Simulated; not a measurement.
Single-point calculation, with input and output: GaN

The run: single-point calculation of GaN (Cm, 4 atoms in the cell). Method and program: DFT, PBE, plane waves, PAW, no spin polarisation.

The structure derives from an entry of the Crystallography Open Database. Some settings of this run were made unusual or wrong on purpose.

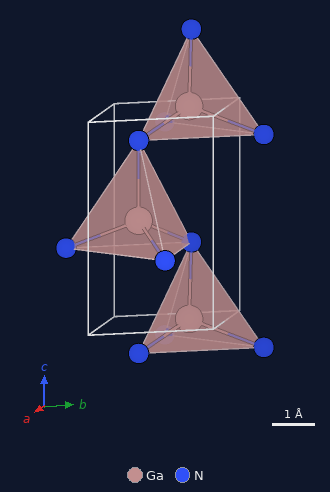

*The structure as given in the input (polyhedral view of the cell of the calculation, seen slightly off an axis; polyhedra are completed across the faces of the cell).*

Input file
```yaml
crystal:
  lattice:
    - [3.2184289164, 0.0, 0.0]
    - [-1.6092144582, 2.7872412019, 0.0]
    - [0.0, 0.0, 5.2430304702]
  atoms:
    - { symbol: Ga, position: [0.3333333333, 0.6666666667, 0.9991316875] }
    - { symbol: Ga, position: [0.6666666667, 0.3333333333, 0.4991316875] }
    - { symbol: "N", position: [0.3943293637, 0.6971646818, 0.3645904477] }
    - { symbol: "N", position: [0.6666666667, 0.3333333333, 0.8758683125] }
basis:
  ecutwfc: 420
kpoints:
  mp_grid: { grid: [12, 12, 6] }
hamiltonian:
  xc: pbe
scf:
  occupations: { method: fixed }
  max_iter: 80
output:
  forces: true
  eigenvalues: true
  stress: true
```

Launch command:
```bash
dft run input.yaml --threads 1 --pin off --max-ram 2560MiB --backend cpu --events-out ev --progress --plain --runs-dir out
```

What the program printed
```
Engine: dft, x86_64-unknown-linux-gnu
Pseudopotentials: kind: paw
Pseudopotential: Ga, paw, valence charge 13, recommended cutoff 420 eV (normal), Ga.paw
Pseudopotential: N, paw, valence charge 5, recommended cutoff 420 eV (normal), N.paw
Functional definition: PBE
  parameter kappa = 0.804
  parameter beta = 0.06672455060314922
  exchange = pbe_x(kappa = kappa, mu = beta*pi^2/3)
  correlation = pbe_c(beta = beta)
Crystal: 4 atoms, lattice volume = 47.033 Å³
Basis set: ecut = 420 eV, 941 PW (Γ), exchange–correlation on 48×48×72 points (8 copies of the dense FFT grid, shifted against one another)
Bands: 22, of which v1, the nominal top of the filled ones, is band 18 counted from 1 (17 counted from 0)
Symmetry: 2 space group operations
Space group: Cm (ITA 8), of the structure as read, at distance tolerance 3.6e-5 Å
k-points: 242 of 864 (time reversal used)
Non-local potential: Ga, projectors of the file, l = 0: 2, l = 1: 2, l = 2: 3, l = 3: 1
Non-local potential: N, projectors of the file, l = 0: 2, l = 1: 2, l = 2: 1
PAW form: soft (Blöchl's): semilocal exchange-correlation on the pseudo side does not see the compensation charge
PAW one-centre angular grid: Ga, 590 points (default); XC on 64 Gauss nodes
PAW one-centre angular grid: N, 110 points (default); XC on 64 Gauss nodes
Initial density: superposition of atomic densities (neutral atoms: chi_scale 0, normalization atom), corrected by the library's trained network
Initial wavefunctions: pseudopotential atomic-orbital guess
Functional: x = pbe(κ = 0.804, μ = 0.2195149727645171), c = pbe(β = 0.06672455060314922)
SCF iter   1: F=—  HF=-8335.679237 eV  |F-HF|=—  |Δ(HF+E_count)|=         —  Δρ=1.01e-3  dr2=2.91e-4  ethr=1.77e-3  ⟨swp⟩=4.1  Hψ=18652  notcnv=0  defer=188
preconditioner: auto → Resta (q_TF=auto, 2.609 Å⁻¹)  ε∞=5.0  [insulator: Δε(μ)=1.536 eV  Ē_g=16.342 eV  n_scr=22 (ndim 8)  ℏωp=32.5 eV  f_vac=0.009  ε∞_Penn≈5.0]
SCF iter   2: F=—  HF=-8335.679854 eV  |F-HF|=—  |Δ(HF+E_count)|=   6.17e-4  Δρ=4.80e-4  dr2=4.97e-5  ethr=8.09e-7  ⟨swp⟩=2.0  Hψ=12100  notcnv=0  defer=484
SCF iter   3: F=—  HF=-8335.679993 eV  |F-HF|=—  |Δ(HF+E_count)|=   1.38e-4  Δρ=2.02e-4  dr2=1.04e-5  ethr=1.38e-7  ⟨swp⟩=2.0  Hψ=9507  notcnv=0  defer=190
SCF iter   4: F=—  HF=-8335.680016 eV  |F-HF|=—  |Δ(HF+E_count)|=   2.33e-5  Δρ=5.97e-5  dr2=1.48e-6  ethr=2.89e-8  ⟨swp⟩=2.0  Hψ=9662  notcnv=0  defer=481
SCF iter   5: F=—  HF=-8335.680018 eV  |F-HF|=—  |Δ(HF+E_count)|=   2.21e-6  Δρ=2.38e-5  dr2=1.92e-7  ethr=4.10e-9  ⟨swp⟩=2.0  Hψ=9594  notcnv=0  defer=484
SCF iter   6: F=-8335.680018 eV  HF=-8335.680018 eV  |F-HF|=9.62e-9  |Δ(HF+E_count)|=   2.74e-7  Δρ=8.11e-6  dr2=2.81e-8  ethr=2.78e-10  ⟨swp⟩=6.1  Hψ=24530  notcnv=0
SCF 1 converged in 6 iterations: F = -8335.680018 eV  dr2 = 2.81e-8
  greatest PAW one-centre occupation: 0.995 electrons in one spin orbital (limit 2), on the Ga atom at site 1 (counted from 0), in its partial waves of l = 2
```

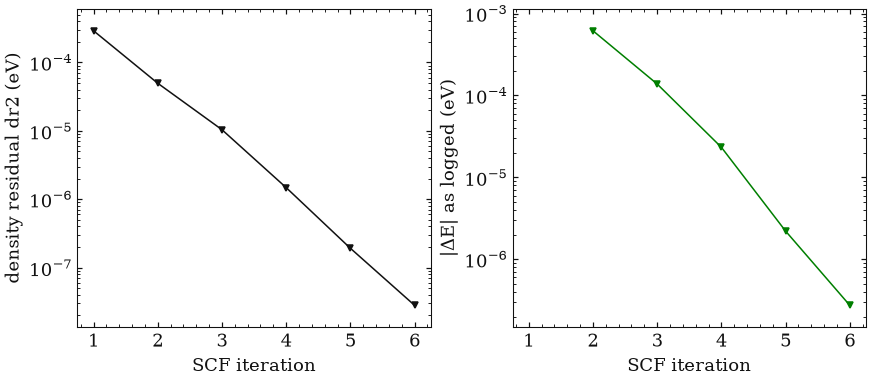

*Convergence of the self-consistent field: density residual dr2 and size of the energy change against the SCF iteration.*

The residual falls at every step.

```
SCF converged after 6 iterations
Free energy (F): -8335.680018 eV
Harris-Foulkes:  -8335.680018 eV  (|F-HF|=9.62e-9)
Internal energy: -8335.680018 eV  (E = F + TS)
E sigma→0 (E₀):  -8335.680018 eV
Fermi energy:    9.404609 eV
--- Per-component energies (eV) ---
  E_band       = -24.582148
  E_kinetic    = 492.437461
  E_local      = -3952.919479  (includes V_loc(G=0)·N_el)
  E_nonlocal   = 948.619148
  E_hartree    = 1814.785870
  E_xc         = -256.903754
  E_vxc        = -267.342912  (∫ρ·V_xc dr)
  E_paw        = -4240.731508  (= ΣΔE_a)
  E_vpaw       = -874.949032  (= ΣTr[D̂ρ^β])
  E_aug_tail   = 0.000041  (compensation charges beyond the density's cutoff)
  E_ewald      = -3140.967797
  E_smearing   = -0.000000  (= −TS)
  E_closure    = -0.000000  (closes the sum)
  Σ components = -8335.680018   (vs F -8335.680018, Δ=0.00e0)
--- Forces (eV/Å), atoms counted from 1 ---
  atom   1  Ga     0.11428928     0.06598495    -0.37122283
  atom   2  Ga     0.97277632     0.56163267    -0.01842374
  atom   3  N     -1.16447765    -0.67231148     0.72098933
  atom   4  N      0.07740087     0.04468741    -0.33136196
  max |Σ_I F_I| component: 1.92e-5 eV/Å
--- Stress (GPa, compression-positive) ---
       -1.173906      -3.028829       1.532817
       -3.028829       2.323484       0.884972
        1.532816       0.884972       2.320350
  P = ⅓ Tr σ = 1.1566 GPa (11.566 kbar)
--- Band table (eV; the first three rows and the last of 242) ---
  k-point 0: bands = ["-6.5131", "-5.6921", "-4.2464", "-4.2383", "-4.1802", "-4.1382", "-4.1288", "-4.0069", "-3.9921", "-3.8811", "-3.8666", "-2.5993", "2.3078", "8.0050", "8.4748", "9.1279", "9.2203", "9.4046", "10.9475", "13.4038", "18.0825", "18.9914"]
  k-point 1: bands = ["-6.4377", "-5.7177", "-4.2461", "-4.2285", "-4.1672", "-4.1431", "-4.1334", "-3.9991", "-3.9850", "-3.8833", "-3.8697", "-2.8622", "2.7852", "8.0737", "8.3333", "8.5239", "9.1380", "9.3305", "11.6432", "13.4460", "17.9059", "19.0068"]
  k-point 2: bands = ["-6.2398", "-5.8095", "-4.2448", "-4.2153", "-4.1530", "-4.1485", "-4.0820", "-3.9827", "-3.9696", "-3.8885", "-3.8773", "-3.3804", "3.9430", "6.9225", "8.2577", "8.6339", "8.9263", "9.2188", "12.6318", "13.4961", "17.5133", "18.3252"]
  k-point 241: bands = ["-5.6637", "-5.5547", "-4.2022", "-4.1556", "-4.1315", "-4.0239", "-3.9840", "-3.9342", "-3.9333", "-3.8426", "-2.5557", "-2.4702", "2.8204", "3.3553", "7.2166", "7.2747", "7.2896", "7.4000", "13.6662", "13.7851", "16.4878", "16.6501"]
```

Outcome

- outcome: converged
- space group (tolerance 0.01 Å): Cm (8)
- electrons treated: 36
- free energy: −8335.6800 eV
- Fermi energy: 9.405 eV
- gap on the k-point mesh: 1.54 eV
- pressure: 1.16 GPa
- largest force (length of the vector): 1.526 eV/Å
- hardware: 1 thread of Intel Xeon (Granite Rapids), 32 GiB of memory available, shared host
- wall time: 9.9 s
- peak memory: 0.56 GiB

A setting was made wrong on purpose: fixed occupations whatever the gap (`scf.occupations`). It hardly changed the energy here: the run converged to that of the sound run within 1 meV per atom.
